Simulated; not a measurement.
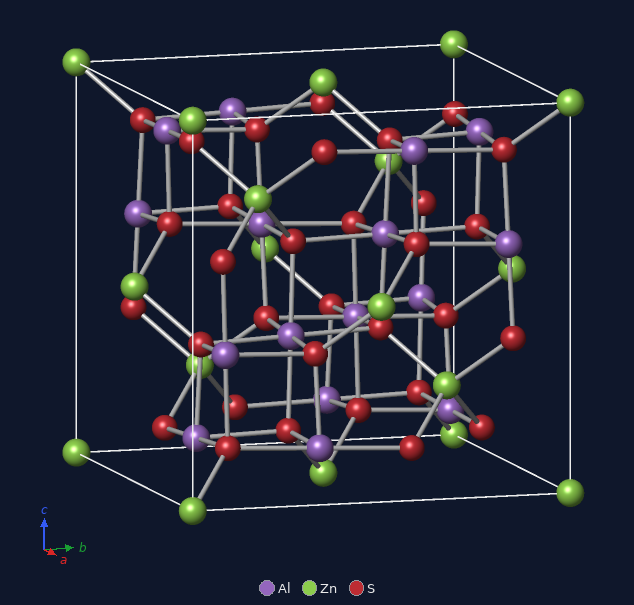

View slightly off an axis, drawn as a ball-and-stick model. The frame is the conventional unit cell; atoms at its boundary are shown with their periodic copies.

Al$_{2}$ZnS$_{4}$, spinel, space group Fd-3m (No. 227), a = 10.016 Å, b = 10.016 Å, c = 10.016 Å, α = 90.00°, β = 90.00°, γ = 90.00°. The initial geometry was a structure listed in the Materials Project. Earlier steps of the study may have refined or changed the cell and positions. It was run through an electronic-structure code as a DFT input.

This one geometry was computed with an electronic-structure code (DFT, plane waves, PAW) at four levels of theory: PBE0, HSE06, PBE and r2SCAN. It was relaxed beforehand with r2SCAN.

### Which level gives the highest pressure at this volume, and what does that say about its equilibrium volume?

Highest: PBE (1.9 GPa), which points to the largest equilibrium volume. Lowest, with the smallest volume: PBE0 (-0.1 GPa), HSE06 (0.0 GPa) and r2SCAN (0.0 GPa). Levels within 0.5 GPa of each other can't be told apart.

### How does the band gap change with the level of theory?

PBE: a gap of 2.49 eV, indirect; r2SCAN: a gap of 2.92 eV, indirect; HSE06: a gap of 3.43 eV, indirect; PBE0: a gap of 4.14 eV, indirect.

### Collect the results in a table.

| level | cutoff (eV) | k-mesh of the run's cell | gap (eV) | pressure (GPa) |
| --- | --- | --- | --- | --- |
| PBE0 | 420 | 4×4×4 | 4.14 | -0.1 |
| HSE06 | 420 | 4×4×4 | 3.43 | 0.0 |
| PBE | 420 | 4×4×4 | 2.49 | 1.9 |
| r2SCAN | 500 | 4×4×4 | 2.92 | 0.0 |

Gaps are taken on the k-mesh or band path of each run.

Wall time of the runs with 14 atoms in the input: PBE band structure, 9.2 s; r2SCAN single point, 10 s; PBE0 single point, 1.8 min; HSE06 single point, 2.5 min. They ran on one NVIDIA H100 GPU, with 2 threads of AMD EPYC 7R13 (Zen 3). This isn't a like-for-like benchmark. The hosts were shared, and the program was a development build.
